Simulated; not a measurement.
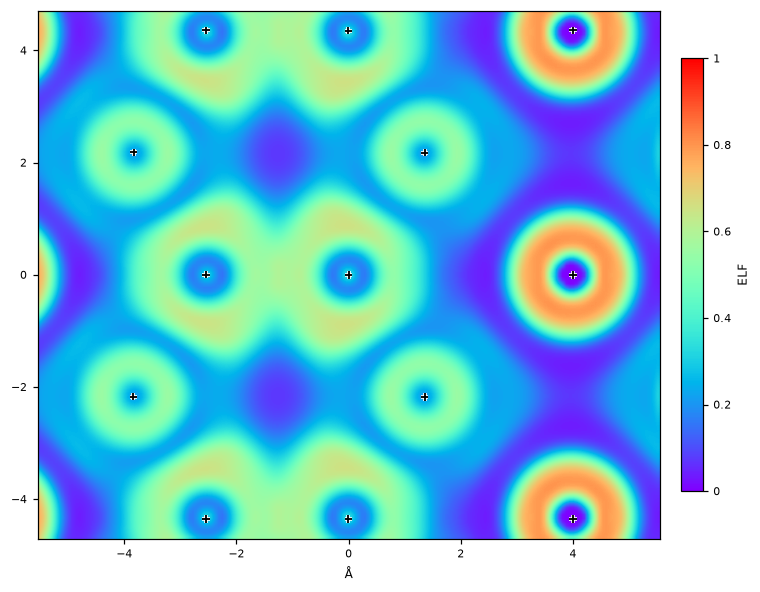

The electron localisation function on a plane through atoms (crosses mark nuclei in the plane).

Level of theory: DFT PBE, scalar-relativistic, plane waves, PAW.

Candidates:
A. Eu$_{4}$As$_{8}$Pd$_{7}$ (cell with a defect), a = 6.16 Å, b = 6.16 Å, c = 10.39 Å, α = 90.00°, β = 90.00°, γ = 90.00°. No Hubbard U on the f states and no spin–orbit coupling; spin-polarised.
B. LaSi$_{2}$Ir$_{2}$, a = 8.35 Å, b = 8.35 Å, c = 8.35 Å, α = 103.27°, β = 112.66°, γ = 112.66°. Space group I4/mmm; a generated structure, not necessarily the stable one; computed without spin polarisation.
C. EuAg$_{4}$Sb$_{2}$, a = 8.24 Å, b = 8.24 Å, c = 8.67 Å, α = 80.88°, β = 71.53°, γ = 60.00°. Space group R-3m; no Hubbard U on the f states and no spin–orbit coupling; spin-polarised.

Which system is this?

Answer. Candidate A: Eu$_{4}$As$_{8}$Pd$_{7}$ on the (110) plane of the calculation cell, which holds As, Eu and Pd. As–Pd (2.53 Å): the ELF is about 0.35 at the midpoint and 0.25 at its lowest between the atoms. As–As (2.54 Å): the ELF peaks at about 0.60 between the atoms.

Wall-clock times: PBE single point (2 runs, 21 to 25 atoms), 5.9 to 69 s each; PBE relaxation (19 atoms), 7.7 min. They ran on 8 threads of Arm Neoverse V1 or Arm Neoverse V2. This isn't a like-for-like benchmark. The hosts were shared, and the program was a development build.
